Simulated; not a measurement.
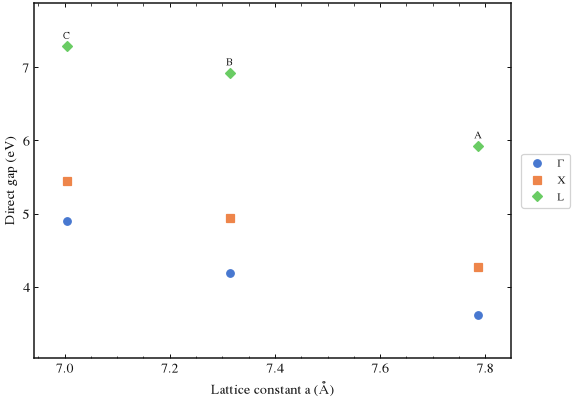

Direct gap at each named k point, for three rocksalt crystals against the lattice constant, each in a cell relaxed with r2SCAN. All by the program with PBE, with spin-orbit coupling, no moments; potentials: built-in PAW set.

Which letter is which compound? They are CsBr, CsI and CsCl.

A is CsI; B is CsBr; C is CsCl.

How does the value at Γ change from Cl to I?

CsCl 4.89, CsBr 4.19 and CsI 3.61 eV: it falls at each step to the heavier element.

| compound | a (Å) | k mesh | Γ (eV) | X (eV) | L (eV) | smallest gap found (eV) |
| --- | --- | --- | --- | --- | --- | --- |
| CsCl | 7.004 | 6×6×6 | 4.89 | 5.44 | 7.29 | 4.85 |
| CsBr | 7.314 | 6×6×6 | 4.19 | 4.95 | 6.92 | 4.19 |
| CsI | 7.786 | 6×6×6 | 3.61 | 4.27 | 5.93 | 3.61 |

LDA, GGA and most meta-GGA functionals understate gaps. The usual form of CsCl is CsCl-type. The usual form of CsBr is CsCl-type. The usual form of CsI is CsCl-type. In CsCl the smallest gap is indirect or lies off these points.

Cost: 3 timed runs behind this (inputs of 2 atoms) took 4.8 to 12 s of wall time each, on 2 threads of Arm Neoverse V1 (where recorded). Some hosts were shared, and the program was a development build.
